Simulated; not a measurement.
A series of calculations on PbO

Part 1: Scan

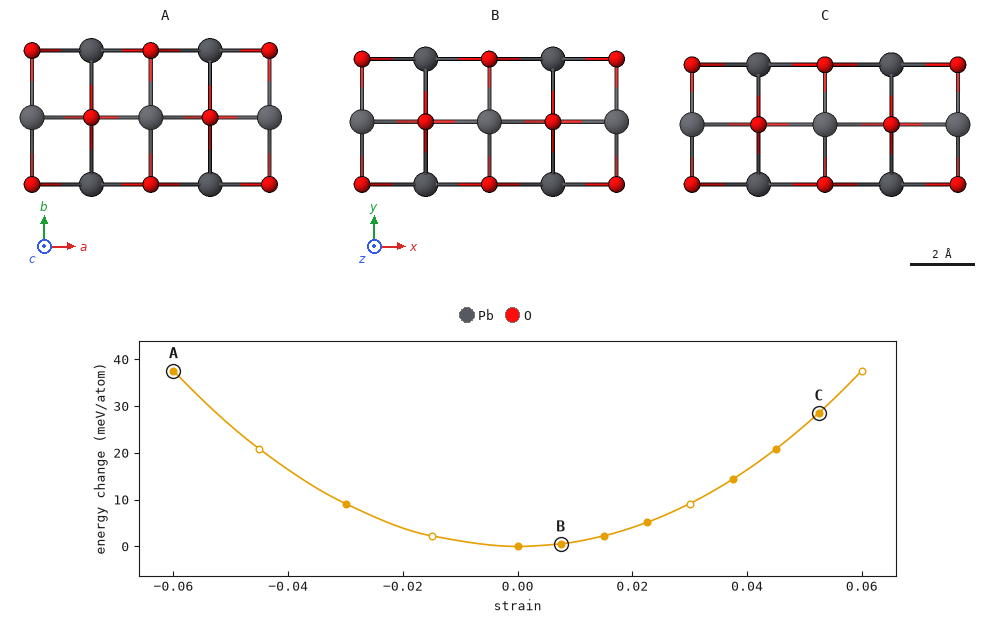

A scan of a crystal of PbO (P4/nmm): the cell is strained along x and oppositely along y, with the atoms kept at their fractional coordinates. x, y and z are the Cartesian axes of the input. The lettered frames are marked on the plot. Hollow markers are points alike by symmetry, not computed again. Style: ball-and-stick. Shown: the cell of the calculation, repeated 2 × 1 × 2 with one cell outlined, along the c axis.

Theory: DFT PBE, scalar-relativistic, plane waves, PAW. Settings: plane-wave cutoff 420 eV; k-point mesh 8 × 8 × 6; occupations gaussian; smearing width 0.05 eV; no spin polarisation. Energies (free energies at the smearing named) are counted from the cell as listed in its source, which wasn't relaxed.

### What does the scan show?

Of the computed points the lowest is at the strain 0.00, 0.0 meV/atom. At the ends of the scan the energy is 37.6 meV/atom (−0.06) and 37.6 meV/atom (0.06). The unrelaxed reference is under a pressure of 4.9 GPa. The distortion takes the space group from P4/nmm to Pmmn. At the strain −0.06 the cell of the drawing goes a 3.974 → 3.736 Å, b 3.974 → 4.213 Å.

Limits of the set-up: without a dispersion correction the spacing of layers or molecules that only dispersion holds together is unreliable.

Part 2: Scan

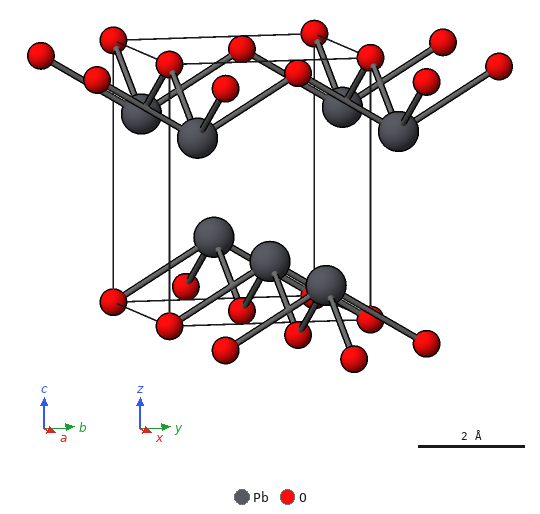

Energy scan for a crystal of PbO (P4/nmm), in which the cell is strained equally along x and y and separately along z, with the atoms kept at their fractional coordinates. x, y and z are the Cartesian axes of the input. The picture shows the reference cell. Style: ball-and-stick. Shown: the cell of the calculation, repeated 2 × 1 × 1 with one cell outlined, slightly off an axis.

These are results of DFT PBEsol, scalar-relativistic, plane waves, PAW, not measurements. Set-up: plane-wave cutoff 420 eV; k-point mesh 8 × 8 × 6; occupations gaussian; smearing width 0.05 eV; no spin polarisation. Energies (free energies at the smearing named) are counted from the cell as listed in its source, which wasn't relaxed.

Input
```yaml
crystal:
  lattice:
    - [3.9744, 0.0, 0.0]
    - [0.0, 3.9744, 0.0]
    - [0.0, 0.0, 5.022]
  atoms:
    - { symbol: Pb, position: [0.0, 0.5, 0.2351] }
    - { symbol: Pb, position: [0.5, 0.0, 0.7649] }
    - { symbol: O, position: [0.0, 0.0, 0.0] }
    - { symbol: O, position: [0.5, 0.5, 0.0] }
basis:
  ecutwfc: 420
kpoints:
  mp_grid: { grid: [8, 8, 6] }
hamiltonian:
  xc: pbesol
scf:
  occupations: { method: gaussian, width: 0.05 }
output:
  forces: true
  stress: true
  eigenvalues: true
```

Run as
```bash
dft run input.yaml --threads 1 --pin off --max-ram 2560MiB --backend cpu --events-out ev --progress --plain --runs-dir out
```

Q: Give the energy at each point on a grid with rows −0.030, −0.015, 0.000, 0.015, 0.030 and columns −0.030, −0.015, 0.000, 0.015, 0.030 (strain along x and y; strain along z).

A: Rows: strain along x and y; columns: strain along z; values in meV/atom.

```tsv
	−0.030	−0.015	0.000	0.015	0.030
−0.030	58.2	43.6	32.3	24.1	19.0
−0.015	26.3	16.5	9.6	5.6	4.5
0.000	8.5	2.9	0.0	−0.3	2.1
0.015	3.1	1.3	2.0	5.1	10.6
0.030	8.8	10.4	14.2	20.3	28.5
```

In pairs of (strain along x and y; strain along z): the lowest computed point lies at (0.000, 0.015) (−0.3 meV/atom), the highest at (−0.030, −0.030) (58.2 meV/atom). The valley is tilted: raising the in-plane strain is made harder by raising the strain along z. Over the ranges scanned the energy rises more along the first axis, the in-plane strain. The pressure runs from −5.4 GPa at (0.030, 0.030) to 10.6 GPa at (−0.030, −0.030).

As a map, interpolated between the computed points (dots):

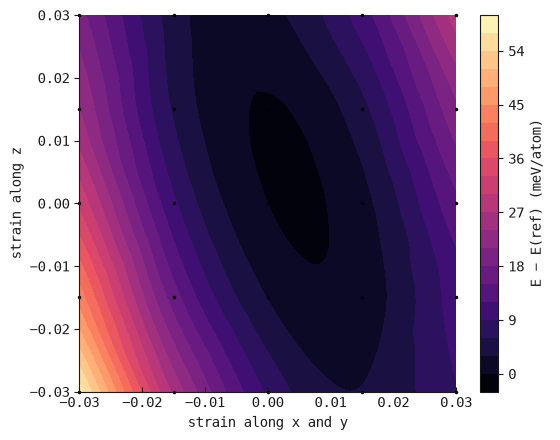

Limits of the set-up: without a dispersion correction the spacing of layers or molecules that only dispersion holds together is unreliable.

Part 3: Energy map

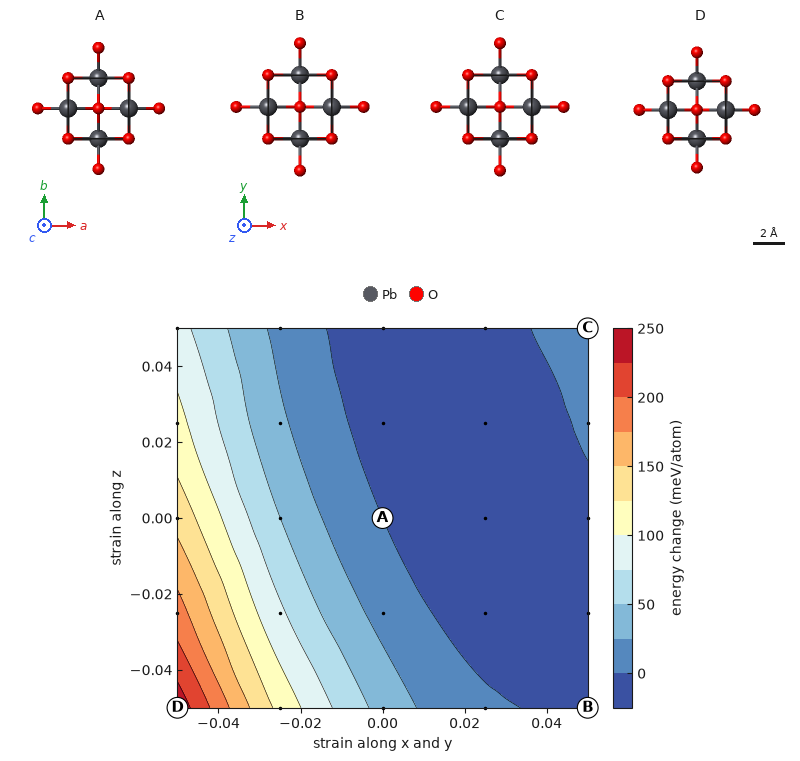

A crystal of PbO (P4/nmm): the cell is strained equally along x and y and separately along z, with the atoms kept at their fractional coordinates. x, y and z are the Cartesian axes of the input. The map is interpolated between the computed points (dots). The lettered frames are marked on it. The picture is a ball-and-stick view of the cell of the calculation, seen along the c axis.

These are results of DFT PBE, scalar-relativistic, plane waves, PAW, not measurements. Set-up: plane-wave cutoff 420 eV; k-point mesh 8 × 8 × 6; occupations gaussian; smearing width 0.05 eV; no spin polarisation. Energies (free energies at the smearing named) are counted from the cell as listed in its source, which wasn't relaxed.

What does the map show?

In pairs of (strain along x and y; strain along z): the lowest computed point lies at (0.025, 0.000) (−16.2 meV/atom), the highest at (−0.050, −0.050) (240.8 meV/atom). The valley is tilted: raising the in-plane strain is made harder by raising the strain along z. Over the ranges scanned the energy rises more along the first axis, the in-plane strain. The pressure runs from −5.2 GPa at (0.050, 0.050) to 25.0 GPa at (−0.050, −0.050). The frames lie at A (0.000, 0.000): 0.0 meV/atom, B (0.050, −0.050): −2.9 meV/atom, C (0.050, 0.050): 16.8 meV/atom, D (−0.050, −0.050): 240.8 meV/atom.

The computed points:

Rows: strain along x and y; columns: strain along z; values in meV/atom.

```
        −0.050  −0.025  0.000  0.025  0.050
−0.050   240.8   185.8  141.5  107.7   83.7
−0.025   118.2    79.6   50.2   29.8   18.0
 0.000    42.0    17.0    0.0   −9.2  −10.9
 0.025     3.9    −9.7  −16.2  −16.1   −9.5
 0.050    −2.9    −6.7   −4.6    3.3   16.8
```

Limits of the set-up: without a dispersion correction the spacing of layers or molecules that only dispersion holds together is unreliable.

Wall-clock times with 4 atoms in the input, where recorded: PBEsol single point (25 runs), 7.2 to 11 s each; PBE single point (33 runs), 6.5 to 16 s each. They ran on one thread of Arm Neoverse V1. Each time covers all that its run computed. The hosts were shared with other jobs. The program was a development build.
